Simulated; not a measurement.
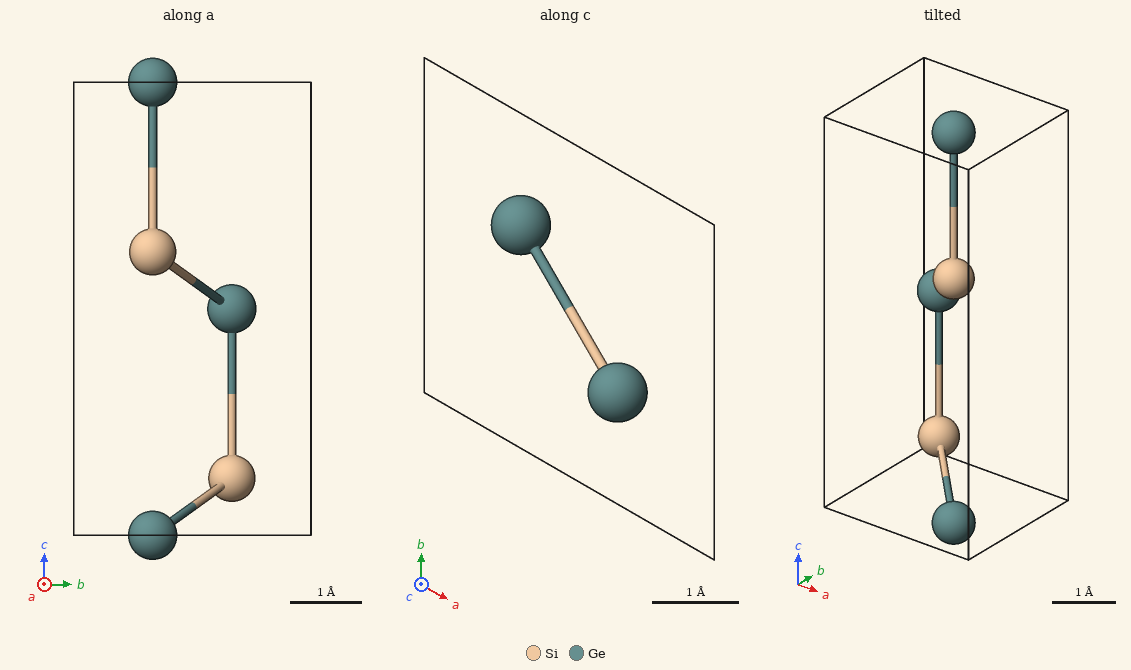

Crystal structure, ball-and-stick style, seen along the a axis, along the c axis and slightly off an axis. The parallelepiped is the conventional unit cell. Cell: a = 3.904 Å, b = 3.904 Å, c = 6.451 Å, α = 90.00°, β = 90.00°, γ = 120.00°.

Explain the picture.

Formula: SiGe. Its lattice is primitive hexagonal, its space group P6_3mc (No. 186). Among the common structure types it is wurtzite. Atoms per cell: 4 (2 Si, 2 Ge). About every Si there are four Ge in a tetrahedral arrangement at about 2.4 Å. Ge is linked to four Si in a tetrahedral arrangement at about 2.4 Å. The bonds build a three-dimensional framework.

Provenance: a structure listed in the Materials Project. Earlier steps of the study, as a rule a relaxation of our own, may have changed the cell and positions, so they can lie some per cent off the listed ones. A calculation with the program used it as input.

Timing: a run of the r2SCAN single point behind this (8 atoms in its input) took 25 s of wall time on 2 threads of Intel Xeon at 2.5 GHz (Skylake/Cascade Lake), with a peak memory of 0.76 GiB. The host was shared, and the program was a development build.
